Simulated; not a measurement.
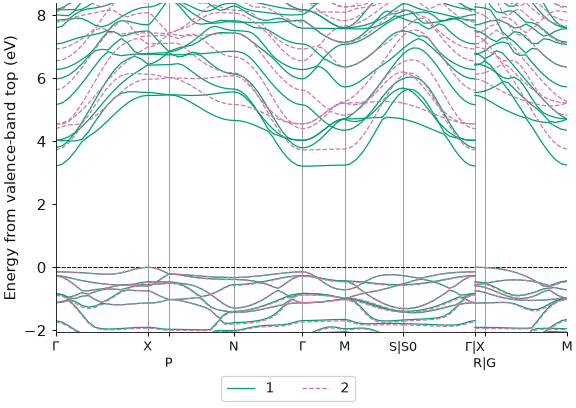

Band structures of Sr₂ZrO₄, space group I4/mmm, 7 atoms in the cell, by two methods on the same cell. Each is counted from its own valence-band top.

> Which curve is which? The methods: r2SCAN, PBE.

1 is PBE; 2 is r2SCAN. PBE gives a gap of 3.21 eV along the path and r2SCAN gives a gap of 3.72 eV along the path.

Settings. PBE: DFT PBE, scalar-relativistic, plane waves, PAW, no spin polarisation, 8×8×8 k mesh, 420 eV cutoff, Gaussian smearing of 0.02 eV. r2SCAN: DFT r2SCAN, scalar-relativistic, plane waves, PAW, no spin polarisation, 8×8×8 k mesh, 500 eV cutoff, Gaussian smearing of 0.02 eV.

Cost: of two timed runs behind this (inputs of 7 atoms), the shorter took 2.4 min of wall time and the longer 3.3 min, on one thread of Arm Neoverse V1. The hosts were shared, so the times are rough. The program was a development build.
